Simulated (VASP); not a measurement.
```
CELL_PARAMETERS angstrom
2.88100 0.00000 0.00000
0.00000 2.88100 0.00000
0.00000 0.00000 2.88100
ATOMIC_POSITIONS crystal
Ni 0.50000 0.50000 0.50000
Al 0.00000 0.00000 0.00000
```

Space group Pm-3m; computed pressure about −9 GPa in this cell; spin-polarised.

Method: Kohn-Sham DFT of a periodic cell, LDA, VASP PAW LDA potentials, materialsproject (VASP).

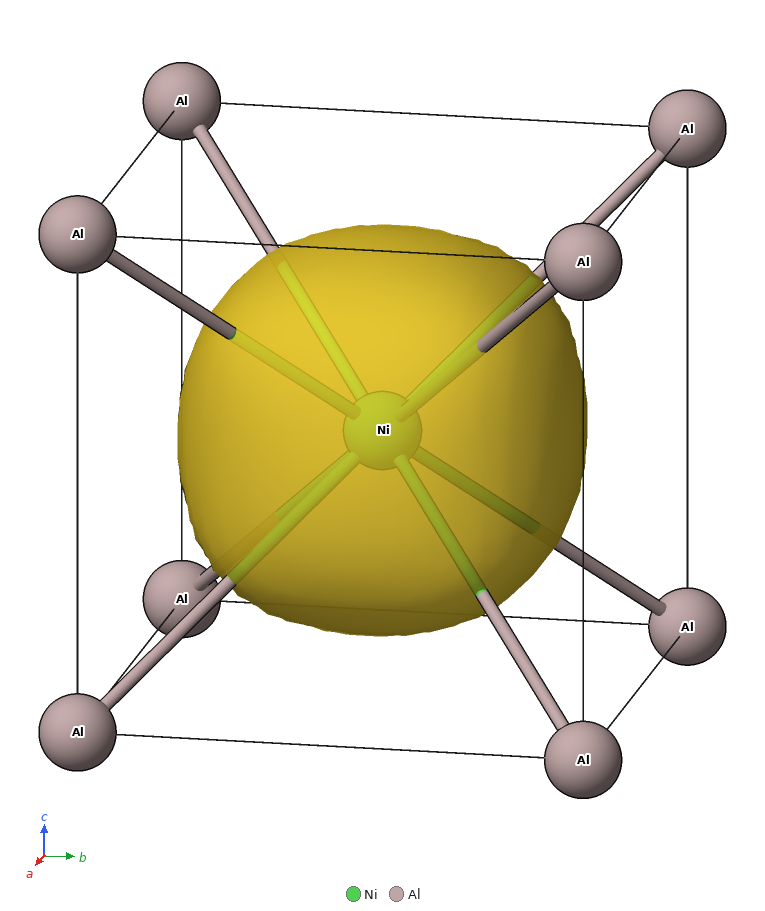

AlNi. Isosurface of the valence charge density (pseudo) at 0.3 e/Å³ (yellow), seen slightly off an axis. Sticks mark near contacts.

Core electrons are frozen (PAW), and the valence fields are smoothed inside the atomic spheres.

**Which contacts does the surface bridge?**

At this value the density breaks into separate islands; it holds about 80 % of the electrons treated as valence. It bridges none of the near contacts. It is pinched off along the shortest Al–Ni (2.50 Å) contacts. On the grid the lowest density along these lines, outside the cores, is 0.25 e/Å³ (Al–Ni, 2.50 Å).

The LDA single point behind this (2 atoms in its input) needed 17 s on one MPI rank of AMD EPYC 9R14 (Zen 4). The command was `mpirun -np 1 vasp_std > vasp.out`. The host was shared with other jobs, which can slow a run.
